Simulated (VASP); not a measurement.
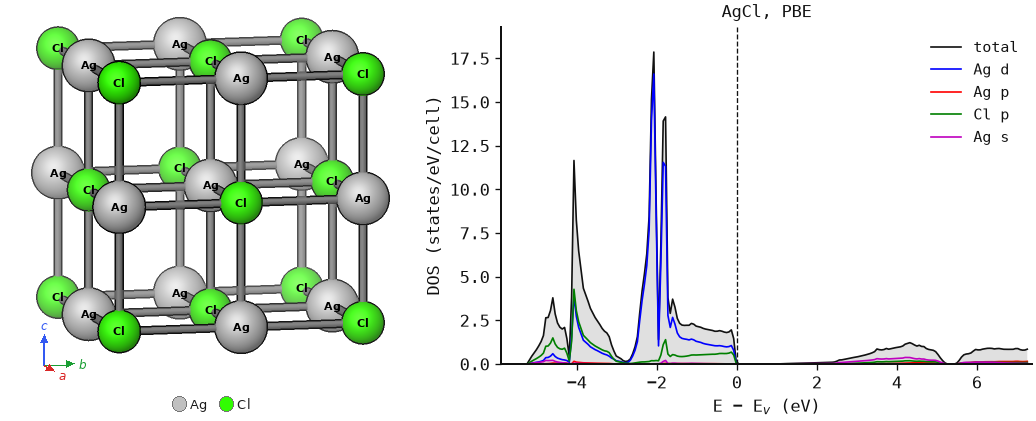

Density of states, beside the structure. Energies are counted from the top of the valence band. The partial curves are projected inside the PAW spheres; the rest of the total lies in parts that aren't drawn and between the spheres.

System: rocksalt AgCl, space group Fm-3m (No. 225), 2 atoms in the primitive cell; cubic a = 5.546 Å.

Level of theory: PBE, VASP PAW PBE potentials, release 64 (Ag, Cl), no spin polarisation, no spin-orbit coupling, 9×9×9 k mesh in the self-consistent step, 520 eV cutoff, Fermi-Dirac smearing of 0.01 eV; code VASP 6.6.1.

Q: Metal or insulator, going by the density of states?

A: There is a gap; over the k points computed it is 0.91 eV.

Q: Where is the tallest peak in the window, and which states make it?

A: The tallest peak in the window is at −2.1 eV; by projected weight it is Ag d almost alone (inside the spheres).

Q: Which states form the top of the valence band?

A: By projected weight, the top eV of the valence band is Ag d (64 %) and Cl p (34 %).

The density of states was taken on a 14×14×14 mesh with the tetrahedron method. LDA, GGA and most meta-GGA functionals understate gaps.

Time and hardware: the VASP run behind this (2 atoms in its input) took 33 s of wall time on one MPI rank of AMD EPYC 9R45 (Zen 5). Launch command: `mpirun -np 1 vasp_std > vasp.out`. The host was shared, so the time is rough.
